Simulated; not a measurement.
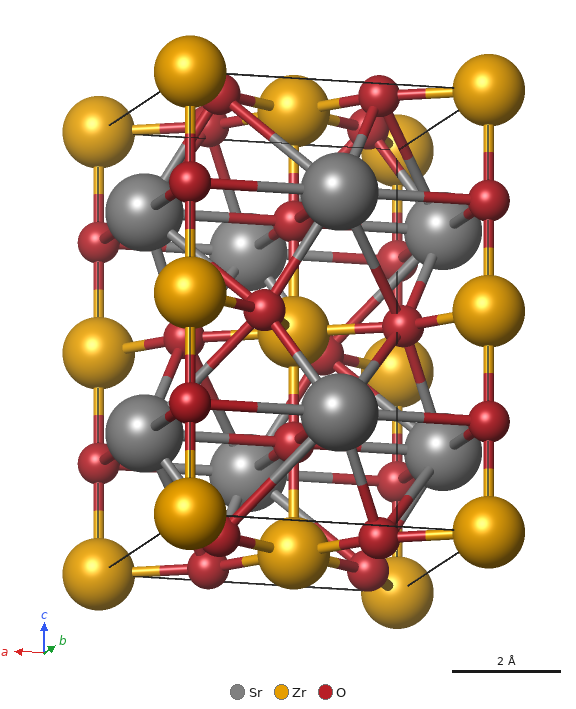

We look at a ball-and-stick model of the crystal from a general direction. One conventional unit cell is framed, with atoms on its boundary repeated.

Cell dimensions are a = 5.809 Å, b = 5.809 Å, c = 8.396 Å, α = 90.00°, β = 90.00°, γ = 90.00°.

Bond cut-offs: O–Sr up to 3.31 Å, O–Zr up to 2.66 Å (cut-off distances).

The composition is SrZrO$_{3}$.

### Which of the Bravais lattices applies?

Body-centred tetragonal.

### What space-group symmetry does the structure have?

I4/mcm (No. 140), with Sr on 4b, Zr on 4c, O on 8h and O on 4a.

The structure was taken from a structure listed in the Materials Project. It is drawn as it came out of a relaxation with DFT PBE, scalar-relativistic, plane waves, PAW.

Time and hardware: a run of the PBE cell relaxation behind this (10 atoms in its input) took 59 s of wall time on one thread of Intel Xeon 6975P-C (Granite Rapids), with a peak memory of 0.55 GiB. The host was shared with other jobs. The program was a development build.
